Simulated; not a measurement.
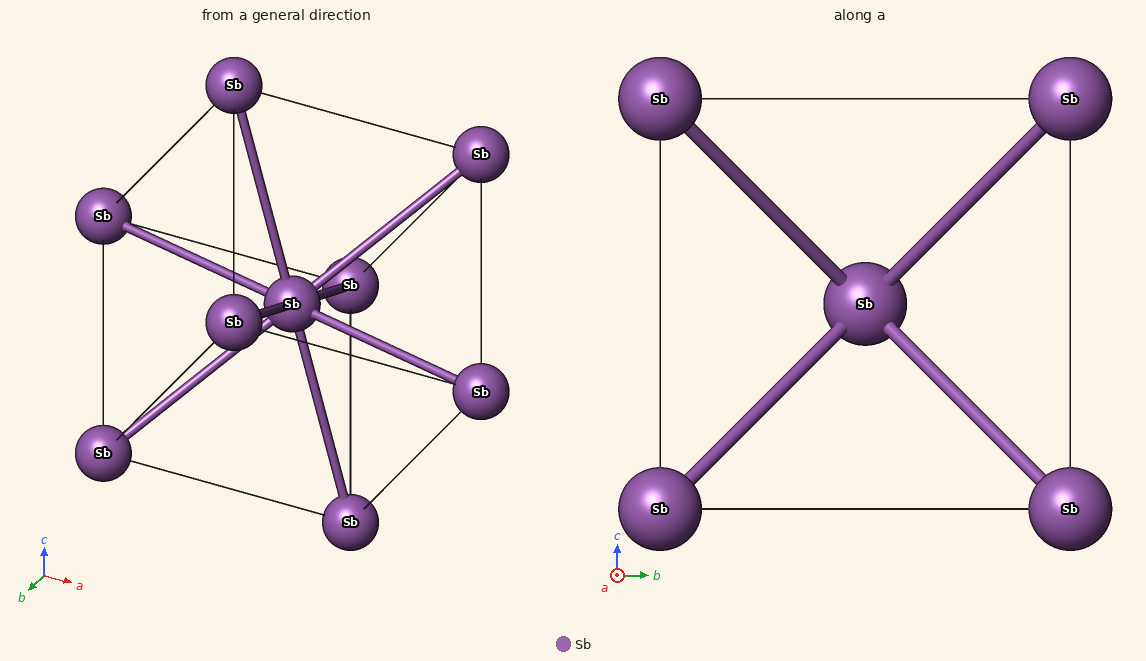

The figure gives a ball-and-stick picture of the atoms, viewed from a general direction and along the a axis. Thin lines show the conventional unit cell, with boundary atoms drawn in all their periodic places.

### How many atoms make up the cell?

2 (antimony), counting shared atoms by their share.

### Give the crystal system and centring.

Body-centred cubic.

### To which structure type does it belong?

Body-centred cubic (W type).

### Describe the bonded network.

The bonds build a three-dimensional framework.

The structure comes from a structure listed in the Materials Project. The cell was then strained or its atoms displaced on purpose. It went into a calculation with the program.

The LDA single point behind this took 7.6 s on one thread (processor not recorded). Command: `dft run input.yaml --threads 1 --pin off --max-ram 1331MiB --backend cpu --events-out ev --progress --plain --runs-dir out`. The program was a development build.
